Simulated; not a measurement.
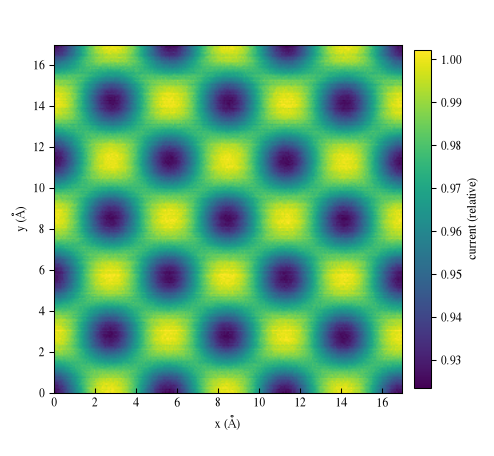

Simulated STM image (constant-height image 4.0 Å above the topmost atom, sample bias +0.50 V). Noise was added.

Tersoff–Hamann simulation (s-wave tip); biases are sample biases. Bias windows are sharp sums over the levels of the k mesh.

> Give the periodicity of the image.

The pattern repeats on a square lattice with shortest vectors of 4.0 Å at 90°, a cell of 16.3 Å².

The surface:

BaP2Ru2(001) (I4/mmm bulk, the cell from a database of computed structures, not from a measurement, 8 atomic planes (those closer than 0.6 Å count as one), 10 Å, Ba-terminated). The brightest spots lie over the P atoms 1.5 Å below the top plane; the darkest points are over the top Ba atoms. So weak a contrast (1.08 times) depends on the k-mesh and on the tip.

Level of theory: DFT LDA, scalar-relativistic, plane waves, PAW. Cutoff 420 eV, 15 × 15 k-points, Gaussian smearing 0.05 eV, dipole correction. The slab is a cut without reconstruction beyond its cell, at the source's lattice constants, with its lower half held fixed and the rest relaxed. No spin polarisation. The run warns that the functional's potential is rough in the thin density of the vacuum, where the tip is; weak contrasts and barriers may feel it.

Cost: of two timed runs behind this (inputs of 10 atoms), the shorter needed 91 s of wall time and the longer 2 min, on one thread of Intel Xeon 6975P-C (Granite Rapids). Among them: LDA relaxation, 91 s. Launch command: `dft run input.yaml --threads 1 --pin off --max-ram 2211MiB --backend cpu --events-out ev --progress --plain --runs-dir out`. The hosts were shared with other jobs. The program was a development build.
